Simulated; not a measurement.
The calculation's input:

```
crystal:
  lattice:
    - [3.9889136618, 0.0, 0.0]
    - [-1.9944568309, 3.4545005647, 0.0]
    - [0.0, 0.0, 5.8476645914]
  atoms:
    - { symbol: Cd, position: [0.3333333333, 0.6666666667, 0.932717] }
    - { symbol: Cd, position: [0.6666666667, 0.3333333333, 0.578735] }
    - { symbol: S, position: [0.3333333333, 0.6666666667, 0.365705] }
hamiltonian:
  xc: pbesol
  pseudopotentials: { kind: paw }
kpoints:
  mp_grid: { grid: [8, 8, 5] }
scf:
  occupations: { method: fermi_dirac, width: 0.05 }
output:
  forces: true
  stress: true
  eigenvalues: true
  write_density: true
  write_potential: true
  elf: true
  volumetric_format: npy
```

Command:

```sh
dft run input.yaml --threads 2 --pin off --max-ram 5632MiB --backend cpu --events-out ev --progress --plain --runs-dir out
```

Below, planes, directions and counts refer to the conventional cell (a = 3.99 Å, b = 3.99 Å, c = 5.85 Å, α = 90.00°, β = 90.00°, γ = 120.00°).

Space group P3m1; a cell that goes back to a database of computed crystals (as listed there, or changed since), not necessarily the ambient phase; computed pressure about −4 GPa in this cell.

The calculation used Kohn-Sham DFT of a periodic cell, PBEsol, built-in PAW.

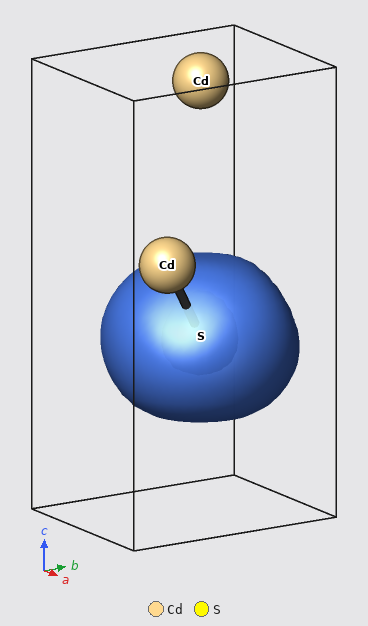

Cd2S. Isosurface of the ELF at 0.65 (blue), seen slightly off an axis. Core shells and regions of very low density are left out. Sticks mark near contacts.

### Where are the electrons localised?

The surface consists of one region wrapped around S (its valence shell), counted in one cell of 3 atoms. Any copies at cell faces, edges or corners count once.

Values along some short contacts:
Cd–S (2.53 Å): the ELF peaks at about 0.85 in the valence shell of S, 0.8 Å from its nucleus, and is about 0.35 at the midpoint. Cd–S (2.62 Å): the ELF peaks at about 0.90 in the valence shell of S, 0.8 Å from its nucleus, and drops to about 0.15 between the two atoms.
